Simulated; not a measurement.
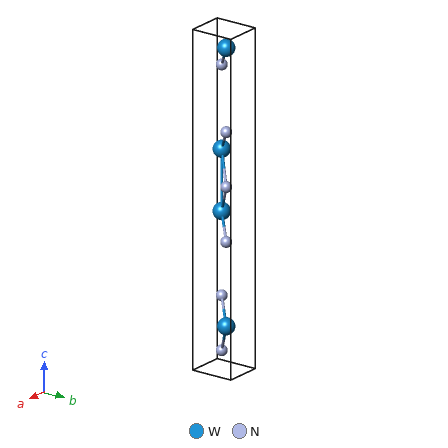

System: W₂N₃, space group P6_3/mmc (No. 194). The picture shows the cell.

Structure:
```yaml
crystal:
  lattice:
    - [-1.44233, -2.49819, 0.00000]
    - [1.44233, -2.49819, 0.00000]
    - [0.00000, 0.00000, 15.89440]
  atoms:
    - { symbol: W, position: [0.33333, 0.33333, 0.45436] }
    - { symbol: W, position: [0.66667, 0.66667, 0.13694] }
    - { symbol: W, position: [0.66667, 0.66667, 0.95436] }
    - { symbol: W, position: [0.33333, 0.33333, 0.63694] }
    - { symbol: N, position: [0.33333, 0.33333, 0.20683] }
    - { symbol: N, position: [0.66667, 0.66667, 0.38447] }
    - { symbol: N, position: [0.66667, 0.66667, 0.70683] }
    - { symbol: N, position: [0.33333, 0.33333, 0.88447] }
    - { symbol: N, position: [0.33333, 0.33333, 0.04565] }
    - { symbol: N, position: [0.66667, 0.66667, 0.54565] }
```

Calculation: rigid opening of a crystal across a plane by lengthening cell vector c along the normal, one cut a cell, unrelaxed, by plane-wave density functional theory with PAW datasets, free energies less that of the undisturbed cell; scalar-relativistic. Level: PBEsol, no spin polarisation.

- wave cutoff: 420 eV
- k mesh: 15×15×3
- occupations: Gaussian
- smearing width: 0.15 eV
- k shift: (0, 0, 0) (mesh steps)
- start: relaxed
- height of the cut: 0 (fraction of cell vector c)

What does the calculation give for the separation energy against opening? The opening takes the values −0.30, −0.15, 0.00, 0.25, 0.50, 0.75, 1.00, 1.50, 2.00, 3.00, 4.50, 6.00 Å.

The energy levels off at about 10400 mJ/m², the work of separating the two rigid halves, or 5180 mJ/m² for each new face on average. The energy rises on both sides of the starting structure, which is therefore a minimum along this path. The separation energy is 2275.4 mJ/m² at opening −0.30 Å and 10362.3 mJ/m² at 6.00 Å; the lowest computed point is at opening 0.00 Å (0.0 mJ/m²). The greatest sampled traction is 79.8 GPa.

| opening (Å) | separation energy (mJ/m²) |
| --- | --- |
| −0.30 | 2275.4 |
| −0.15 | 493.9 |
| 0.00 | 0.0 |
| 0.25 | 895.2 |
| 0.50 | 2737.3 |
| 0.75 | 4702.1 |
| 1.00 | 6417.7 |
| 1.50 | 8502.8 |
| 2.00 | 9475.9 |
| 3.00 | 10140.2 |
| 4.50 | 10313.7 |
| 6.00 | 10362.3 |

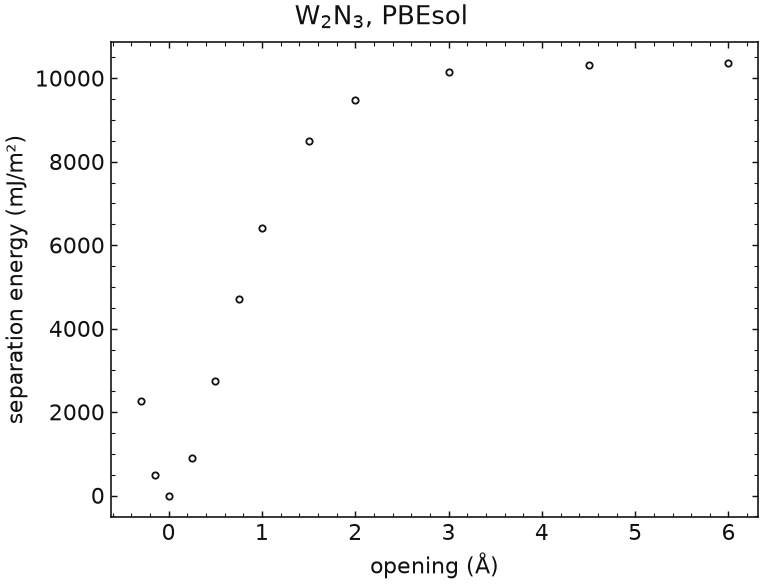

Timing: 12 of the runs behind this (PBEsol single point; inputs of 10 atoms) took 9.6 to 29 s of wall time each (median 18 s), on 2 threads of Intel Xeon at 2.8 GHz (Skylake/Cascade Lake). Launch command: `dft run input.yaml --threads 2 --pin off --max-ram 5120MiB --backend cpu --events-out ev --progress --plain --runs-dir out`. The hosts were shared with other jobs. The program was a development build.
